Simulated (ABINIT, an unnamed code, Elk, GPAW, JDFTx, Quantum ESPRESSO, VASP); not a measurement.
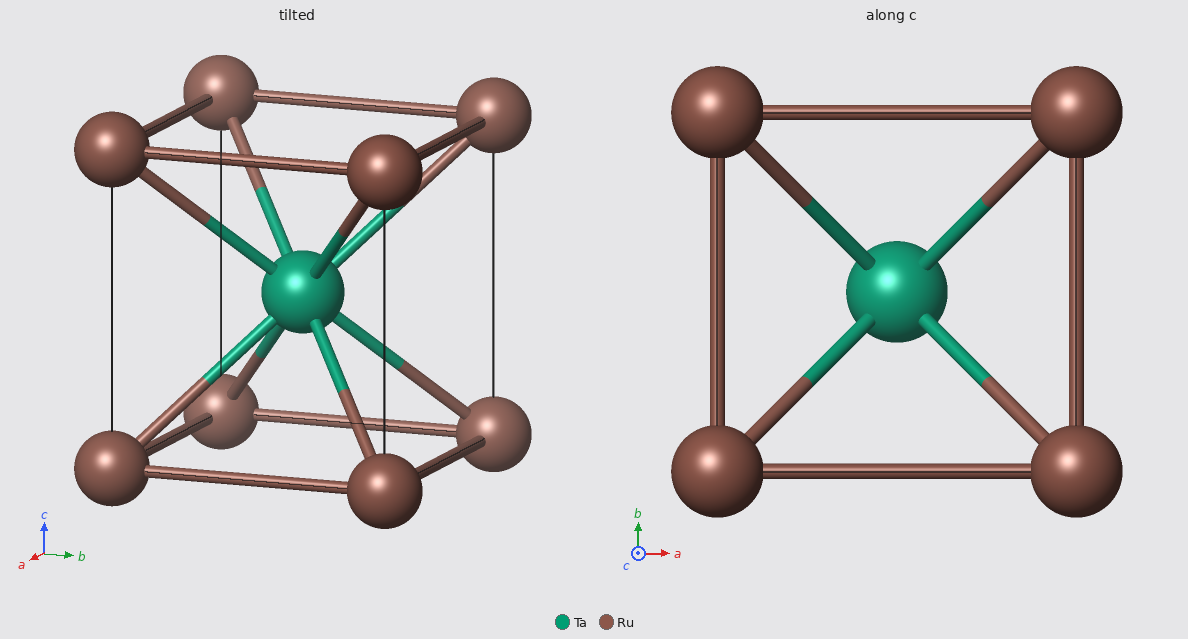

TaRu, space group P4/mmm (No. 123), a = 3.053 Å, b = 3.053 Å, c = 3.389 Å, α = 90.00°, β = 90.00°, γ = 90.00° (15.79 Å³/atom). Ball-and-stick drawing of the structure, looking slightly off an axis and along the c axis. The wireframe shows the conventional unit cell. The cell is a structure as deposited in the Crystallography Open Database.

The cell was scaled uniformly, at fixed shape and fractional positions, in eight programs or potential sets. Alike in all runs: functional PBE; k mesh 9 × 9 × 8 on the run's cell of 2 atoms; occupations fermi-dirac, width 0.05 eV; no spin polarisation; no spin-orbit coupling.

Energies from Quantum ESPRESSO (SSSP 1.3 efficiency):

```tsv
volume (Å³/atom)	E − E(lowest point) (meV/atom)
14.846	70.79
15.162	34.94
15.478	12.03
15.794	0.77
16.110	0.00
16.426	8.68
16.742	25.88
```

Q: Fit a third-order Birch-Murnaghan equation of state to these points.

A: V0 = 15.98 Å³/atom, B0 = 253 GPa and B0′ = 4.3. V0 lies 1.1 % above the volume of the cell as given.

The same fit in all programs:

```tsv
program	V0 (Å³/atom)	B0 (GPa)	B0′
Quantum ESPRESSO (SSSP 1.3 efficiency)	15.98	253	4.3
ABINIT (JTH PAW PBE v2.0)	16.00	252	4.2
JDFTx (PseudoDojo 0.5 standard with smoothed tails)	16.00	253	4.3
JDFTx (PseudoDojo 0.5 standard)	16.01	253	4.3
unnamed code (unnamed-code PAW soft_1)	15.99	253	4.3
Elk (all-electron)	16.00	251	4.3
GPAW (PAW data 1.2.1)	?	?	?
VASP (PBE potentials, release 64 Ta_pv, Ru_pv)	16.01	253	4.3
```

Q: What does GPAW (PAW data 1.2.1) give?

A: V0 = 16.01 Å³/atom, B0 = 251 GPa and B0′ = 4.3. The other rows span 15.98 to 16.01 Å³/atom and 251 to 253 GPa.

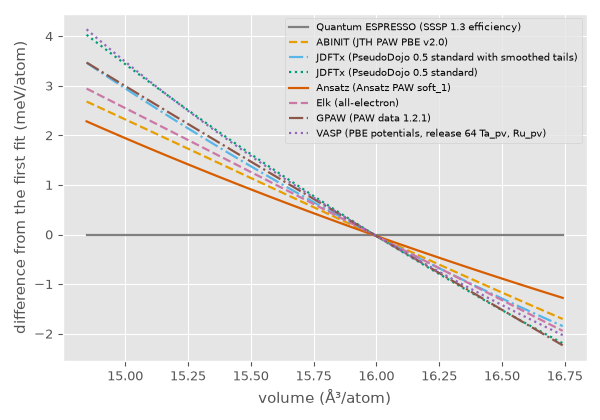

Each fitted curve, counted from its own minimum, less that of Quantum ESPRESSO (SSSP 1.3 efficiency). With one functional throughout, the spread comes from potentials, basis sets and numerical settings; B0′ is uncertain by a few tenths over so narrow a range.

Caveat: the cell was scaled at fixed shape and fractional positions, which overstates the stiffness of a crystal with free parameters, most of all of layers and chains.

Wall time with 2 atoms in the input: PBE equation of state in the unnamed code, 13 s on one thread. Time covers all that its run computed. The hosts were shared, and the unnamed code was a development build. Quantum ESPRESSO was version 7.5.
